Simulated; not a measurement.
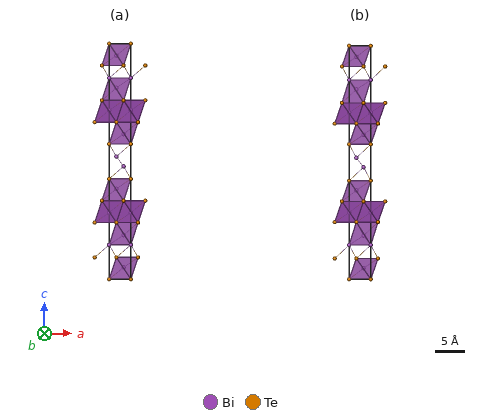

The structure of a crystal of Bi$_{4}$Te$_{3}$ (set up in R-3m) before (left) and after (right) a relaxation, at one scale.

A polyhedral model of the conventional cell (3 times the calculation's cell), seen along the b axis. Lengths and directions refer to the drawn axes.

Computed with an electronic-structure code, DFT PBEsol, scalar-relativistic, plane waves, PAW. Settings: plane-wave cutoff 420 eV; k-point mesh 12 × 12 × 12; occupations gaussian; smearing width 0.01 eV; no spin polarisation; cell and atoms relaxed; force threshold 0.005 eV/Å; at most 80 steps.

What changed between the two?

The run was cut off at its time limit before it had confirmed the relaxation, so the last structure need not be the relaxed one. The energy falls by 18.3 meV per atom in 5 geometry steps. The largest force component goes from 0.41 to 0.0026 eV/Å. Pressure: −1.49 GPa at the start and 0.00 GPa at the end. The largest moves relative to the cell, 0.17 Å, are those of Te atoms. Largest moves by element: Te 0.17 Å, Bi 0.12 Å. Cell: a = b 4.451 → 4.438 Å (−0.3 %), c 41.888 → 41.507 Å (−0.9 %). Volume −1.5 %. Some distances before and after: Bi–Te 3.404 → 3.516 Å, Bi–Te 3.328 → 3.234 Å, Bi–Bi 3.099 → 3.054 Å, Bi–Te 3.119 → 3.078 Å. Among the angles between lasting bonds that change: Te–Bi–Te 81.7° → 78.3°, Bi–Te–Bi 81.7° → 78.3°, Bi–Bi–Te 173.0° → 169.8°. The space group stays R-3m (No. 166). Cost: 9.2 min on 2 threads of Arm Neoverse V2, with other jobs on the host, peak memory 1.9 GiB.
